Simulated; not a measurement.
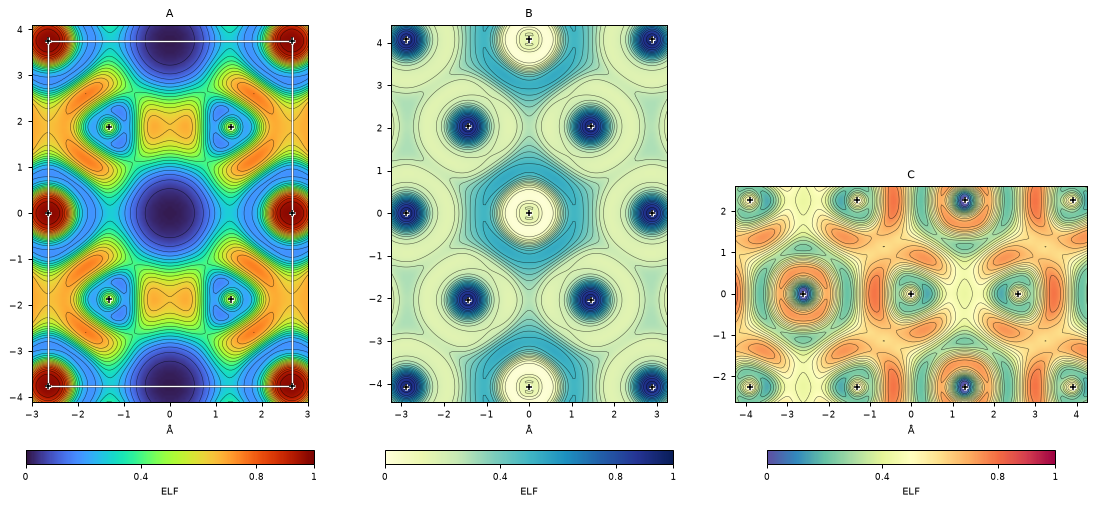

The electron localisation function of 3 systems, each on a plane through atoms (crosses mark nuclei in the plane).

These are results of DFT PBEsol, scalar-relativistic, plane waves, PAW, not measurements.

System 1: Si2W, the (110) plane of the conventional cell. Space group I4/mmm.

```yaml
crystal:
  lattice:
    - [3.20250, 0.00000, 0.00000]
    - [0.00000, 3.20250, 0.00000]
    - [0.00000, 0.00000, 7.81573]
  atoms:
    - { symbol: Si, position: [0.00000, 0.00000, 0.33450] }
    - { symbol: Si, position: [0.50000, 0.50000, 0.83450] }
    - { symbol: Si, position: [0.00000, 0.00000, 0.66550] }
    - { symbol: Si, position: [0.50000, 0.50000, 0.16550] }
    - { symbol: W, position: [0.00000, 0.00000, 0.00000] }
    - { symbol: W, position: [0.50000, 0.50000, 0.50000] }
```

System 2: CoSi2, the (110) plane of the conventional cell. Space group Fm-3m; computed without spin polarisation.

System 3: AlCu3, the (101) plane of the conventional cell. Space group Fm-3m; a cell that goes back to a database of computed crystals (as listed there, or changed since), not necessarily the ambient phase; computed without spin polarisation.

```yaml
crystal:
  lattice:
    - [5.76694, 0.00000, 0.00000]
    - [0.00000, 5.76694, 0.00000]
    - [0.00000, 0.00000, 5.76694]
  atoms:
    - { symbol: Al, position: [0.00000, 0.00000, 0.00000] }
    - { symbol: Al, position: [0.50000, 0.50000, 0.00000] }
    - { symbol: Al, position: [0.50000, 0.00000, 0.50000] }
    - { symbol: Al, position: [0.00000, 0.50000, 0.50000] }
    - { symbol: Cu, position: [0.50000, 0.00000, 0.00000] }
    - { symbol: Cu, position: [0.00000, 0.50000, 0.00000] }
    - { symbol: Cu, position: [0.00000, 0.00000, 0.50000] }
    - { symbol: Cu, position: [0.50000, 0.50000, 0.50000] }
    - { symbol: Cu, position: [0.25000, 0.25000, 0.25000] }
    - { symbol: Cu, position: [0.75000, 0.75000, 0.25000] }
    - { symbol: Cu, position: [0.75000, 0.25000, 0.75000] }
    - { symbol: Cu, position: [0.25000, 0.75000, 0.75000] }
    - { symbol: Cu, position: [0.75000, 0.25000, 0.25000] }
    - { symbol: Cu, position: [0.25000, 0.75000, 0.25000] }
    - { symbol: Cu, position: [0.25000, 0.25000, 0.75000] }
    - { symbol: Cu, position: [0.75000, 0.75000, 0.75000] }
```

### Match each panel to its system.

Panel A is system 2, CoSi2: the plane holds Co and Si. Co–Si (2.30 Å): the ELF peaks at about 0.75 in the valence shell of Si, 0.9 Å from its nucleus, and is about 0.50 at the midpoint. Panel B is system 3, AlCu3: the plane holds Al and Cu. Al–Cu (2.50 Å): the ELF is about 0.40 at the midpoint. Panel C is system 1, Si2W: the plane holds Si and W. Si–W (2.61 Å): the ELF peaks at about 0.75 in the valence shell of Si, 0.9 Å from its nucleus, and is about 0.45 at the midpoint.

Timing: 3 timed runs behind this (PBEsol cell relaxation; inputs of 3 to 4 atoms) took 35 s to 1.7 min of wall time each, on one thread of AMD EPYC 7R43 (Zen 3) or Intel Xeon Platinum 8259CL (Skylake/Cascade Lake). Launch command of the longest: `dft run input.yaml --threads 1 --pin off --max-ram 2560MiB --backend cpu --events-out ev --progress --plain --runs-dir out`. The hosts were shared, and the program was a development build.
